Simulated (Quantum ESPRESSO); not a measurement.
**Band-structure run of Mo (part 2 of 3)**

Continued. System: Mo (Im-3m, 1 atom in the cell). Method: Kohn-Sham DFT of a periodic cell, PBE, spin-orbit coupling, PseudoDojo 0.4 FR PBE standard, no spin polarisation (Quantum ESPRESSO 7.5); cutoff 1088.45 eV, 12×12×12 k-mesh, fermi-dirac of 0.05 eV. The structure derives from a Materials Project entry.

Geometry of the input (Å; fractional positions):
```
-1.5838  1.5838  1.5838
1.5838  -1.5838  1.5838
1.5838  1.5838  -1.5838
Mo 0.0000  0.0000  0.0000
```

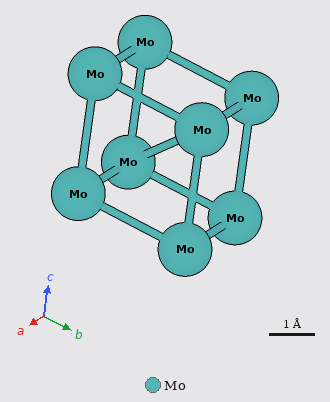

The input geometry (ball-and-stick view of the cell of the calculation, seen slightly off an axis). An atom can appear more than once, as a periodic image.

**The program's output, continued**
```
     total energy              =    -140.54838191 Ry
     estimated scf accuracy    <       0.00000021 Ry

     iteration #  6     ecut=    80.00 Ry     beta= 0.50
     Davidson diagonalization with overlap
     ethr =  1.51E-09,  avg # of iterations =  1.9

     total energy              =    -140.54838194 Ry
     estimated scf accuracy    <          3.8E-09 Ry

     iteration #  7     ecut=    80.00 Ry     beta= 0.50
     Davidson diagonalization with overlap
     ethr =  2.70E-11,  avg # of iterations =  2.1

     total energy              =    -140.54838194 Ry
     estimated scf accuracy    <          2.9E-10 Ry

     iteration #  8     ecut=    80.00 Ry     beta= 0.50
     Davidson diagonalization with overlap
     ethr =  2.05E-12,  avg # of iterations =  1.8

     End of self-consistent calculation

          k = 0.0000 0.0000 0.0000 (  1289 PWs)   bands (ev):

   -40.2794 -40.2794 -15.3627 -15.3627 -12.7728 -12.7728 -12.7728 -12.7728
    13.8008  13.8008  19.5964  19.5964  19.5964  19.5964  19.7358  19.7358
    22.6103  22.6103  22.6103  22.6103  35.8704  35.8704  35.8704  35.8704
    35.8704  35.8704

          k = 0.0722 0.0722 0.0000 (  1292 PWs)   bands (ev):

   -40.2631 -40.2631 -15.3996 -15.3996 -12.8468 -12.8468 -12.7874 -12.7874
    14.0989  14.0989  19.4639  19.4639  19.6101  19.6101  19.9393  19.9393
    22.3809  22.3809  22.6168  22.6168  36.0786  36.0786  36.3703  36.3703
    36.4138  36.4138

          k = 0.1443 0.1443 0.0000 (  1302 PWs)   bands (ev):

   -40.2184 -40.2184 -15.5048 -15.5048 -13.0402 -13.0402 -12.8257 -12.8257
    14.8884  14.8884  19.0526  19.0526  19.4634  19.4634  20.7472  20.7472
    22.0557  22.0557  22.6583  22.6583  36.3528  36.3528  37.3492  37.3492
    37.7814  37.7814

          k = 0.2165 0.2165 0.0000 (  1312 PWs)   bands (ev):

   -40.1568 -40.1568 -15.6589 -15.6589 -13.2851 -13.2851 -12.8747 -12.8747
    15.7544  15.7544  18.5372  18.5372  19.4326  19.4326  21.9965  21.9965
    22.1043  22.1043  22.7757  22.7757  35.7754  35.7754  36.9756  36.9756
    39.8886  39.8886

          k = 0.2887 0.2887 0.0000 (  1310 PWs)   bands (ev):

   -40.0945 -40.0945 -15.8248 -15.8248 -13.5087 -13.5087 -12.9202 -12.9202
    16.0254  16.0254  18.0733  18.0733  20.2493  20.2493  22.3952  22.3952
    22.9573  22.9573  23.5588  23.5588  34.4749  34.4749  35.1472  35.1472
    41.6512  41.6512

          k = 0.3608 0.3608 0.0000 (  1296 PWs)   bands (ev):

   -40.0485 -40.0485 -15.9534 -15.9534 -13.6599 -13.6599 -12.9514 -12.9514
    15.8561  15.8561  17.7604  17.7604  21.6351  21.6351  22.6814  22.6814
    23.1608  23.1608  24.9788  24.9788  33.2022  33.2022  33.4021  33.4021
    39.1678  39.1678

          k =-0.4330-0.4330 0.0000 (  1312 PWs)   bands (ev):

   -40.0315 -40.0315 -16.0019 -16.0019 -13.7127 -13.7127 -12.9624 -12.9624
    15.7513  15.7513  17.6507  17.6507  22.5240  22.5240  22.6216  22.6216
    23.2445  23.2445  25.6109  25.6109  32.3599  32.3599  32.9706  32.9706
    38.1725  38.1725

          k = 0.1443 0.0722 0.0722 (  1306 PWs)   bands (ev):

   -40.2326 -40.2326 -15.4706 -15.4706 -12.9771 -12.9771 -12.8173 -12.8173
    14.6509  14.6509  19.2619  19.2619  19.3844  19.3844  20.5358  20.5358
    22.0467  22.0467  22.6986  22.6986  36.4781  36.4781  37.0848  37.0848
    37.2266  37.2266

          k = 0.2165 0.1443 0.0722 (  1308 PWs)   bands (ev):

   -40.1795 -40.1795 -15.5994 -15.5994 -13.1889 -13.1889 -12.8691 -12.8691
    15.5482  15.5482  18.8120  18.8120  19.1426  19.1426  21.6380  21.6380
    21.8614  21.8614  22.8627  22.8627  36.5352  36.5352  37.3396  37.3396
    38.4986  38.4986

          k = 0.2887 0.2165 0.0722 (  1305 PWs)   bands (ev):

   -40.1174 -40.1174 -15.7573 -15.7573 -13.4169 -13.4169 -12.9247 -12.9247
    16.1963  16.1963  18.3183  18.3183  19.3733  19.3733  22.0213  22.0213
    23.0006  23.0006  23.2225  23.2225  35.3087  35.3087  36.2105  36.2105
    40.3972  40.3972

          k = 0.3608 0.2887 0.0722 (  1300 PWs)   bands (ev):

   -40.0632 -40.0632 -15.9016 -15.9016 -13.6013 -13.6013 -12.9693 -12.9693
    16.1663  16.1663  17.9418  17.9418  20.4304  20.4304  22.4111  22.4111
    23.2566  23.2566  24.8033  24.8033  33.8081  33.8081  34.4011  34.4011
    39.4402  39.4402

          k = 0.4330 0.3608 0.0722 (  1298 PWs)   bands (ev):

   -40.0316 -40.0316 -15.9879 -15.9879 -13.7025 -13.7025 -12.9935 -12.9935
    15.9830  15.9830  17.7413  17.7413  21.4373  21.4373  22.5629  22.5629
    23.6051  23.6051  25.9949  25.9949  32.4098  32.4098  33.4362  33.4362
    37.9481  37.9481

          k = 0.2887 0.1443 0.1443 (  1308 PWs)   bands (ev):

   -40.1258 -40.1258 -15.7302 -15.7302 -13.3728 -13.3728 -12.9405 -12.9405
    16.3820  16.3820  18.5509  18.5509  18.7571  18.7571  21.7615  21.7615
    23.0055  23.0055  23.2917  23.2917  35.9906  35.9906  36.7638  36.7638
    39.2082  39.2082

          k = 0.3608 0.2165 0.1443 (  1301 PWs)   bands (ev):

   -40.0717 -40.0717 -15.8623 -15.8623 -13.5499 -13.5499 -13.0112 -13.0112
    16.7462  16.7462  18.1556  18.1556  19.1858  19.1858  22.0142  22.0142
    23.3014  23.3014  24.9967  24.9967  34.3919  34.3919  35.6706  35.6706
    38.8909  38.8910

          k = 0.4330 0.2887 0.1443 (  1293 PWs)   bands (ev):

   -40.0318 -40.0318 -15.9594 -15.9594 -13.6786 -13.6786 -13.0599 -13.0599
    16.5898  16.5898  17.9430  17.9430  20.0318  20.0318  22.3741  22.3741
    23.5090  23.5090  26.7424  26.7424  32.6590  32.6590  34.3417  34.3417
    37.5400  37.5400

          k = 0.5052 0.3608 0.1443 (  1292 PWs)   bands (ev):

   -40.0171 -40.0171 -15.9950 -15.9950 -13.7257 -13.7257 -13.0769 -13.0769
    16.4830  16.4830  17.8761  17.8761  20.4294  20.4294  22.4713  22.4713
    23.7234  23.7234  27.6124  27.6124  31.7017  31.7017  33.8250  33.8250
    37.0598  37.0598

          k = 0.4330 0.2165 0.2165 (  1289 PWs)   bands (ev):

   -40.0318 -40.0318 -15.9449 -15.9449 -13.6643 -13.6643 -13.0956 -13.0956
    17.0623  17.0623  18.0660  18.0660  19.2628  19.2628  22.2607  22.2607
    23.4003  23.4003  27.0773  27.0773  32.9129  32.9129  34.6273  34.6273
    37.6463  37.6463

          k = 0.5052 0.2887 0.2165 (  1287 PWs)   bands (ev):

   -40.0087 -40.0087 -15.9887 -15.9887 -13.7338 -13.7338 -13.1447 -13.1447
    17.0612  17.0612  18.1270  18.1270  19.4068  19.4068  22.5990  22.5990
    23.4453  23.4453  28.9701  28.9701  31.4706  31.4706  33.2616  33.2616
    37.6017  37.6017

          k = 0.5774 0.2887 0.2887 (  1265 PWs)   bands (ev):

   -40.0003 -40.0003 -15.9964 -15.9964 -13.7550 -13.7550 -13.1786 -13.1786
    17.2367  17.2367  18.6539  18.6539  18.7045  18.7045  23.0075  23.0075
    23.1386  23.1386  30.9191  30.9191  31.2021  31.2021  31.2789  31.2789
    38.3297  38.3297

          k = 0.1443 0.1443 0.1443 (  1304 PWs)   bands (ev):

   -40.1928 -40.1928 -15.5697 -15.5697 -13.1460 -13.1460 -12.8464 -12.8464
    15.3808  15.3808  18.8784  18.8784  18.8928  18.8928  21.6690  21.6690
    22.3531  22.3531  22.4443  22.4443  37.0837  37.0837  37.3018  37.3018
    37.3940  37.3940

          k = 0.2165 0.2165 0.1443 (  1311 PWs)   bands (ev):

   -40.1380 -40.1380 -15.7073 -15.7073 -13.3429 -13.3429 -12.9117 -12.9117
    16.2993  16.2993  18.3819  18.3819  18.6521  18.6521  22.3161  22.3161
    22.7215  22.7215  23.2121  23.2121  36.3161  36.3161  36.7897  36.7897
    38.5641  38.5641

          k = 0.2887 0.2887 0.1443 (  1301 PWs)   bands (ev):

   -40.0826 -40.0826 -15.8468 -15.8468 -13.5279 -13.5279 -12.9802 -12.9802
    16.6250  16.6250  17.9807  17.9807  19.2959  19.2959  22.4969  22.4969
    22.9981  22.9981  24.9424  24.9424  34.8475  34.8475  35.0205  35.0205
    38.6468  38.6468

          k = 0.3608 0.3608 0.1443 (  1298 PWs)   bands (ev):

   -40.0418 -40.0418 -15.9499 -15.9499 -13.6601 -13.6601 -13.0286 -13.0286
    16.4267  16.4267  17.7277  17.7277  20.5770  20.5770  22.7121  22.7121
    23.1993  23.1993  26.5088  26.5088  32.7891  32.7891  33.8751  33.8751
    37.3333  37.3333

          k = 0.4330 0.4330 0.1443 (  1294 PWs)   bands (ev):

   -40.0268 -40.0268 -15.9877 -15.9877 -13.7080 -13.7080 -13.0458 -13.0458
    16.3140  16.3140  17.6415  17.6415  21.2511  21.2511  22.7822  22.7822
    23.2767  23.2767  27.2099  27.2099  31.8182  31.8182  33.4782  33.4782
    36.8106  36.8106

          k =-0.0000-0.0000 0.1443 (  1297 PWs)   bands (ev):

   -40.2472 -40.2472 -15.4347 -15.4347 -12.8849 -12.8849 -12.8356 -12.8356
    14.3893  14.3893  19.5708  19.5708  19.6505  19.6505  19.9230  19.9230
    21.8666  21.8666  22.8789  22.8789  36.4572  36.4572  36.8442  36.8442
    36.8509  36.8509

          k = 0.2887 0.2165 0.2165 (  1304 PWs)   bands (ev):

   -40.0897 -40.0897 -15.8246 -15.8246 -13.4917 -13.4917 -12.9970 -12.9970
    17.1038  17.1038  18.1468  18.1468  18.3479  18.3479  22.4857  22.4857
    22.9849  22.9849  25.0457  25.0457  35.3473  35.3473  35.8962  35.8962
    37.6994  37.6994

          k = 0.3608 0.2887 0.2165 (  1294 PWs)   bands (ev):

   -40.0477 -40.0477 -15.9190 -15.9190 -13.6154 -13.6154 -13.0826 -13.0826
    17.1278  17.1278  17.8987  17.8987  19.1914  19.1914  22.6891  22.6891
    23.2155  23.2155  26.9234  26.9234  33.3743  33.3743  34.6181  34.6181
    36.3077  36.3077

          k = 0.4330 0.3608 0.2165 (  1291 PWs)   bands (ev):

   -40.0233 -40.0233 -15.9703 -15.9703 -13.6886 -13.6886 -13.1332 -13.1332
    16.9465  16.9465  17.7764  17.7764  20.0969  20.0969  22.8735  22.8735
    23.3285  23.3285  28.3532  28.3532  31.5844  31.5844  33.7849  33.7849
    35.8042  35.8042

          k = 0.0000-0.0722 0.2165 (  1306 PWs)   bands (ev):

   -40.2033 -40.2033 -15.5347 -15.5347 -13.0619 -13.0619 -12.8851 -12.8851
    15.1588  15.1588  19.2945  19.2945  19.5299  19.5299  20.6472  20.6472
    21.3074  21.3074  23.0990  23.0990  36.8824  36.8824  37.6907  37.6907
    38.1780  38.1781

          k = 0.4330 0.2887 0.2887 (  1293 PWs)   bands (ev):

   -40.0220 -40.0220 -15.9601 -15.9601 -13.6726 -13.6726 -13.1796 -13.1796
    17.2701  17.2701  18.1702  18.1702  19.2220  19.2220  22.8970  22.8970
    23.3199  23.3199  28.8704  28.8704  31.7776  31.7776  33.3714  33.3714
    35.8166  35.8166

          k = 0.5052 0.3608 0.2887 (  1287 PWs)   bands (ev):

   -40.0126 -40.0126 -15.9725 -15.9725 -13.6930 -13.6930 -13.2189 -13.2189
    17.2584  17.2584  18.3165  18.3165  19.3033  19.3033  23.0476  23.0476
    23.3029  23.3029  30.1995  30.1995  30.8292  30.8292  32.4276  32.4276
    35.9014  35.9014

          k = 0.0000-0.1443 0.2887 (  1306 PWs)   bands (ev):

   -40.1429 -40.1429 -15.6811 -15.6811 -13.3005 -13.3005 -12.9343 -12.9343
    16.0148  16.0148  18.8076  18.8076  19.3293  19.3293  21.3597  21.3597
    21.9209  21.9209  23.2969  23.2969  36.1020  36.1020  37.1616  37.1616
    40.0380  40.0380

          k = 0.0722-0.0722 0.2887 (  1303 PWs)   bands (ev):

   -40.1522 -40.1522 -15.6511 -15.6511 -13.2386 -13.2386 -12.9603 -12.9603
    15.9855  15.9855  19.1445  19.1445  19.2681  19.2681  20.8919  20.8919
    21.5472  21.5472  23.4170  23.4170  36.9458  36.9458  37.3919  37.3919
    39.2613  39.2613

          k =-0.0000-0.2165 0.3608 (  1298 PWs)   bands (ev):

   -40.0818 -40.0818 -15.8388 -15.8388 -13.5206 -13.5206 -12.9785 -12.9785
    16.2863  16.2863  18.3609  18.3609  19.7043  19.7043  21.9102  21.9102
    23.4343  23.4343  23.6099  23.6099  34.5182  34.5182  35.7762  35.7762
    40.6122  40.6122

          k = 0.0722-0.1443 0.3608 (  1297 PWs)   bands (ev):

   -40.0925 -40.0925 -15.7936 -15.7936 -13.4491 -13.4491 -13.0223 -13.0223
    16.6301  16.6301  18.6222  18.6222  19.2048  19.2048  21.2019  21.2019
    22.8922  22.8922  23.8214  23.8214  35.2883  35.2883  37.0126  37.0126
    40.1753  40.1753

          k = 0.0000-0.2887 0.4330 (  1295 PWs)   bands (ev):

   -40.0366 -40.0366 -15.9611 -15.9611 -13.6703 -13.6703 -13.0085 -13.0085
    16.0958  16.0958  18.0580  18.0580  20.4867  20.4867  22.2224  22.2224
    24.3078  24.3078  24.9188  24.9188  33.0692  33.0692  34.3044  34.3044
    38.6278  38.6278

          k = 0.0722-0.2165 0.4330 (  1292 PWs)   bands (ev):

   -40.0403 -40.0403 -15.9237 -15.9237 -13.6255 -13.6255 -13.0669 -13.0669
    16.6049  16.6049  18.3779  18.3779  19.4827  19.4827  21.7623  21.7623
    23.7465  23.7465  25.1517  25.1517  33.7510  33.7510  35.6204  35.6204
    38.8117  38.8117

          k = 0.1443-0.1443 0.4330 (  1298 PWs)   bands (ev):

   -40.0417 -40.0417 -15.9060 -15.9060 -13.6016 -13.6016 -13.1015 -13.1015
    17.1097  17.1097  18.0959  18.0959  19.3390  19.3390  21.4520  21.4520
    23.4082  23.4082  25.3586  25.3586  34.1347  34.1347  36.2328  36.2328
    39.2804  39.2804

          k =-0.8660-0.3608-0.3608 (  1298 PWs)   bands (ev):

   -40.0200 -40.0200 -16.0072 -16.0072 -13.7227 -13.7227 -13.0190 -13.0190
    15.9812  15.9812  17.9517  17.9517  20.9099  20.9099  22.1498  22.1498
    24.9169  24.9169  25.5600  25.5600  32.2270  32.2270  33.8418  33.8418
    37.6869  37.6869

          k =-0.7939-0.2887-0.3608 (  1292 PWs)   bands (ev):

   -40.0100 -40.0100 -16.0015 -16.0015 -13.7240 -13.7240 -13.0901 -13.0901
    16.3927  16.3927  18.2575  18.2575  19.8830  19.8830  21.8747  21.8747
    24.5304  24.5304  26.6043  26.6043  32.2435  32.2435  34.6912  34.6912
    37.4241  37.4241

          k =-0.7217-0.2165-0.3608 (  1295 PWs)   bands (ev):

   -40.0043 -40.0043 -15.9878 -15.9878 -13.7182 -13.7182 -13.1522 -13.1522
    17.0960  17.0960  18.1060  18.1060  19.2259  19.2259  21.9515  21.9515
    23.7282  23.7282  27.4309  27.4309  32.5782  32.5782  34.7135  34.7135
    38.3466  38.3466

          k =-0.7217-0.2887-0.2887 (  1288 PWs)   bands (ev):

   -39.9906 -39.9906 -16.0176 -16.0176 -13.7621 -13.7621 -13.1691 -13.1691
    16.9821  16.9821  18.2979  18.2979  19.0690  19.0690  22.1131  22.1131
    24.0358  24.0358  28.7360  28.7360  31.4597  31.4597  33.9037  33.9037
    38.1291  38.1291

          k =-0.6495-0.2165-0.2887 (  1285 PWs)   bands (ev):

   -39.9834 -39.9834 -16.0203 -16.0203 -13.7771 -13.7771 -13.2010 -13.2010
    17.5950  17.5950  17.9901  17.9901  18.6393  18.6393  22.6476  22.6476
    23.4710  23.4710  29.8537  29.8537  31.4620  31.4620  32.7156  32.7156
    39.6995  39.6995

          k = 0.2887 0.2887 0.2887 (  1301 PWs)   bands (ev):

   -40.0535 -40.0535 -15.9025 -15.9025 -13.5804 -13.5804 -13.1058 -13.1058
    17.8886  17.8886  17.9451  17.9451  18.1736  18.1736  22.9328  22.9328
    23.0422  23.0422  27.0412  27.0412  34.3557  34.3557  34.8447  34.8447
    34.9848  34.9848

          k = 0.3608 0.3608 0.2887 (  1290 PWs)   bands (ev):

   -40.0269 -40.0269 -15.9484 -15.9484 -13.6340 -13.6340 -13.2109 -13.2109
    17.6955  17.6955  17.8241  17.8241  19.1191  19.1191  23.0804  23.0804
    23.2637  23.2637  28.8241  28.8241  32.0279  32.0279  34.0682  34.0682
    34.2974  34.2974

          k = 0.4330 0.4330 0.2887 (  1274 PWs)   bands (ev):
```

Timing: the PBE band structure with spin-orbit coupling behind this took 1.8 min of wall time on one thread of Arm Neoverse V1. The host was shared, so the time is rough.
